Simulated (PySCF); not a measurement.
## Energy of Ir along an even scaling of the cell

System: Ir (1 atom in the cell).
Method: Kohn-Sham DFT of a periodic cell in Gaussian orbitals, PBEsol, DZVP-MOLOPT-SR/GTH-PBE, no spin polarisation (PySCF 2.14.0).

The 7 runs differ only in the geometry, by an even scaling of the cell at fixed fractional positions. The structure derives from an entry of the Crystallography Open Database.

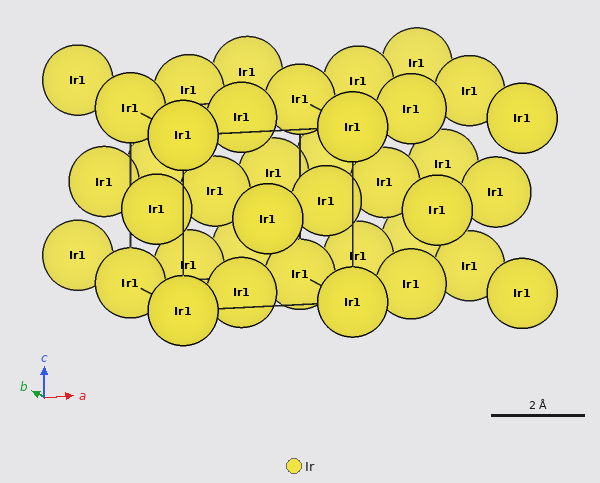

Figure 1. The structure of run 4 (spheres-only view of the cell 4 times as large as that of the calculation, set on its symmetry axes, repeated 2 × 2 × 1, seen slightly off an axis; atoms are numbered from 1 in the order of the input). An atom can appear more than once, as a periodic image.

### The input of run 4
```python
import json
import numpy as np
from pyscf.pbc import gto, scf, dft, df

cell = gto.Cell()
cell.basis = 'DZVP-MOLOPT-SR-GTH-q17'
cell.pseudo = 'GTH-PBE-q17'
cell.fromfile('Ir.cif')
cell.ke_cutoff = 101  # hartree
cell.exp_to_discard = 0.02
cell.precision = 1e-08
cell.space_group_symmetry = True
cell.symmorphic = False
cell.max_memory = 5880  # MB
cell.verbose = 4
cell.build()

res = {}
kpts = cell.make_kpts([4, 4, 4], space_group_symmetry=True, time_reversal_symmetry=True)
cell.space_group_symmetry = False  # the mesh holds the operations; no search on the supercells of the integral code
mf = dft.KRKS(cell, kpts, xc='pbesol')
mf = mf.multigrid_numint()
mf = mf.smearing(sigma=0.00183747, method='fermi')  # hartree
mf.conv_tol = 1e-07
mf.max_cycle = 60

mf.kernel()
res.update(converged=bool(mf.converged), e_tot=mf.e_tot, nelec=cell.nelectron, nao=cell.nao, mesh=list(map(int, cell.mesh)), a=cell.lattice_vectors().tolist(), coords=cell.atom_coords().tolist(),
           mo_energy=[np.real(x).tolist() for x in mf.mo_energy], mo_occ=[np.real(x).tolist() for x in mf.mo_occ])
res.update(e_free=mf.e_free, e_zero=mf.e_zero)
res.update(kpts=kpts.kpts_scaled_ibz.tolist(), weights=kpts.weights_ibz.tolist())
res['parts'] = {k: float(np.real(v)) for k, v in mf.scf_summary.items() if np.isscalar(v)}
json.dump(res, open('results.json', 'w'))
if not mf.converged:
    raise SystemExit('SCF not converged')

print('levels (eV)')
for i, kp in enumerate(res['kpts'][:40]):
    print('k %7.4f %7.4f %7.4f  ' % tuple(kp), ' '.join('%.3f' % (x * 27.211386) for x in res['mo_energy'][i][:14]))

mf = mf.to_khf()  # unfold to the whole mesh
kpts = mf.kpts
# Mulliken populations
dm, s = np.asarray(mf.make_rdm1()), np.asarray(mf.get_ovlp())
sites = cell.aoslice_by_atom()[:, 2:]
tot = np.einsum('kij,kji->i', dm, s).real / len(kpts)
res['mulliken'] = [cell.atom_charge(i) - tot[a0:a1].sum() for i, (a0, a1) in enumerate(sites)]
print('Mulliken charges', np.round(res['mulliken'], 5))
res['done'] = True
json.dump(res, open('results.json', 'w'))
```

### File Ir.cif of run 4
```
data_Ir
_cell_length_a 2.70906750
_cell_length_b 2.70906750
_cell_length_c 2.70906750
_cell_angle_alpha 60.00000000
_cell_angle_beta 60.00000000
_cell_angle_gamma 60.00000000
_space_group_name_H-M_alt 'P1'
_space_group_name_Hall 'P 1'
_space_group_IT_number 1
loop_
_space_group_symop_operation_xyz
'x,y,z'
loop_
_atom_site_label
_atom_site_type_symbol
_atom_site_symmetry_multiplicity
_atom_site_Wyckoff_symbol
_atom_site_fract_x
_atom_site_fract_y
_atom_site_fract_z
_atom_site_occupancy
Ir1 Ir 1 a 0.0000000000 0.0000000000 0.0000000000 1
```

Command:
```bash
OMP_NUM_THREADS=4 python -u run.py > log
```

Lattice vectors (Å) and fractional positions of run 4:
```
   0.000000    1.915600    1.915600
   1.915600    0.000000    1.915600
   1.915600    1.915600    0.000000
Ir  0.000000  0.000000  0.000000
```

Run 6 has the same physical settings and fractional positions; its lattice vectors (Å) are:
```
   0.000000    1.940808    1.940808
   1.940808    0.000000    1.940808
   1.940808    1.940808    0.000000
```

### Results, with one run withheld

```csv
run,volume per atom (Å³),"free energy per atom, from the lowest run given (meV)"
1,13.215,17.65
2,13.496,0.76
3,13.778,0.00
4,14.059,13.50
5,14.340,39.63
6,14.621,?
7,14.902,124.06
```

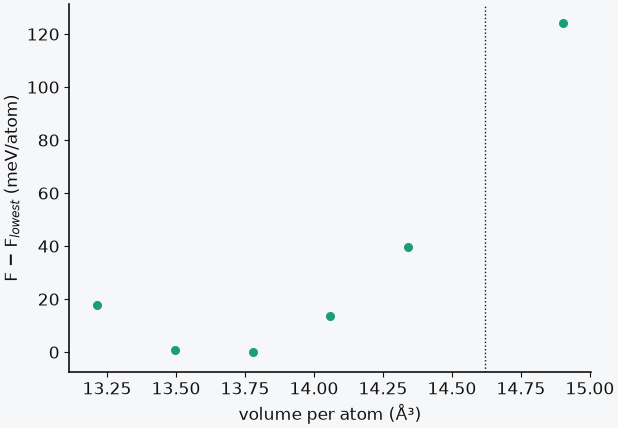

Figure 2. Free energy per atom of the runs given; the dotted line marks run 6.

Estimate the energy of run 6 from the others.

A cubic polynomial in V^(−2/3) (the Birch–Murnaghan form), fitted to the 6 runs given, misses them by at most 0.01 meV per atom. With x = V^(−2/3) − 0.17259 Å⁻², it reads F = 6.5157 − 6436.6 x + 1.2768e+06 x² + 3.4345e+06 x³ (meV per atom). At run 6 it gives 76.91 meV per atom, and the run itself gives 76.92. The fit has its minimum at 13.650 Å³ per atom, where V d²F/dV² gives 417 GPa: the bulk modulus at this level, since symmetry fixes the shape and the positions.

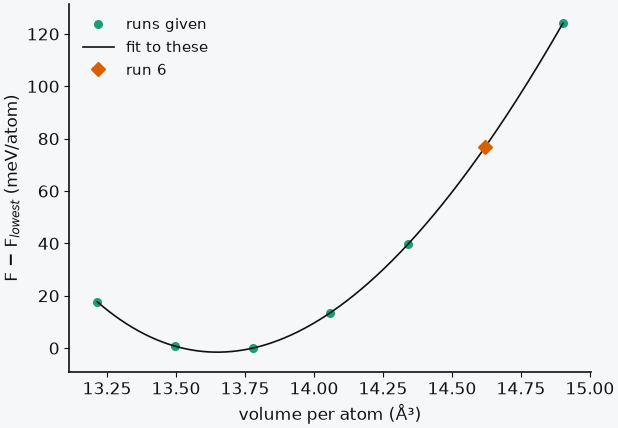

Figure 3. The fit and the withheld run.

### Output, shortened to warnings, some set-up lines, iterations and results (run 6)
```
k-points in IBZ                         weights
[...]
cycle= 1 E= -105.255262488127  delta_E= -0.069  |g|= 1.45  |ddm|= 15.5
cycle= 2 E= -105.241116066524  delta_E= 0.0141  |g|=  1.5  |ddm|= 18.6
cycle= 3 E= -105.39583259133  delta_E= -0.155  |g|= 0.0121  |ddm|= 8.17
cycle= 4 E= -105.395838449291  delta_E= -5.86e-06  |g|= 0.00278  |ddm|= 0.072
cycle= 5 E= -105.395839003665  delta_E= -5.54e-07  |g|= 8.71e-05  |ddm|= 0.0175
cycle= 6 E= -105.395839003917  delta_E= -2.53e-10  |g|= 8.8e-07  |ddm|= 0.00058
    sigma = 0.00183747  Optimized mu = 0.908893866686  entropy = 0.119388451525
nelec by numeric integration = 16.999999999999975
    Total E(T) = -105.395839003923  Free energy = -105.396058376621  E0 = -105.395948690272
Extra cycle  E= -105.395839003923  delta_E= -5.51e-12  |g|= 7.29e-07  |ddm|= 1.04e-05
converged SCF energy = -105.395839003923
levels (eV)
k  0.0000  0.0000  0.0000   -67.590 -25.430 -25.430 -25.430 14.052 21.265 21.265 21.265 23.863 23.863 40.104 46.003 46.003 46.003
k  0.5000  0.5000 -0.0000   -67.516 -26.084 -25.688 -25.688 17.332 17.911 25.833 26.418 26.418 26.696 34.980 37.511 37.511 47.980
k  0.5000  0.5000  0.5000   -67.535 -26.122 -25.529 -25.529 17.105 21.170 21.170 24.200 25.867 25.867 31.883 40.932 44.973 44.973
k  0.7500  0.5000  0.2500   -67.516 -25.889 -25.889 -25.694 18.926 20.251 20.251 23.244 26.422 32.908 33.782 33.782 37.883 52.935
k  0.7500  0.7500 -0.0000   -67.553 -25.768 -25.560 -25.560 16.988 19.338 22.030 23.177 23.177 24.767 44.432 44.432 45.849 47.558
k  0.7500  0.7500  0.2500   -67.525 -26.006 -25.711 -25.609 18.292 19.586 21.368 23.098 26.022 28.684 32.939 40.182 42.209 46.561
k  0.7500  0.7500  0.5000   -67.535 -25.929 -25.726 -25.529 18.735 20.167 20.566 22.659 23.668 27.702 36.386 39.069 44.970 49.719
k  0.7500  0.7500  0.7500   -67.562 -25.782 -25.479 -25.479 16.227 20.707 21.690 21.690 24.018 24.018 39.275 43.299 51.365 51.365
Mulliken charges [-0.]
```

Notes: Points of doubt noted for this run: coarse mesh. Spin–orbit coupling is left out, which matters for Ir. The k-point mesh may be coarse for a cell of this size, so the results may not be converged.

Timing: 7 timed runs behind this took 11 to 12 s of wall time each (median 11 s), on 4 threads of AMD EPYC 9R45 (Zen 5). The hosts were shared, so the times are rough.
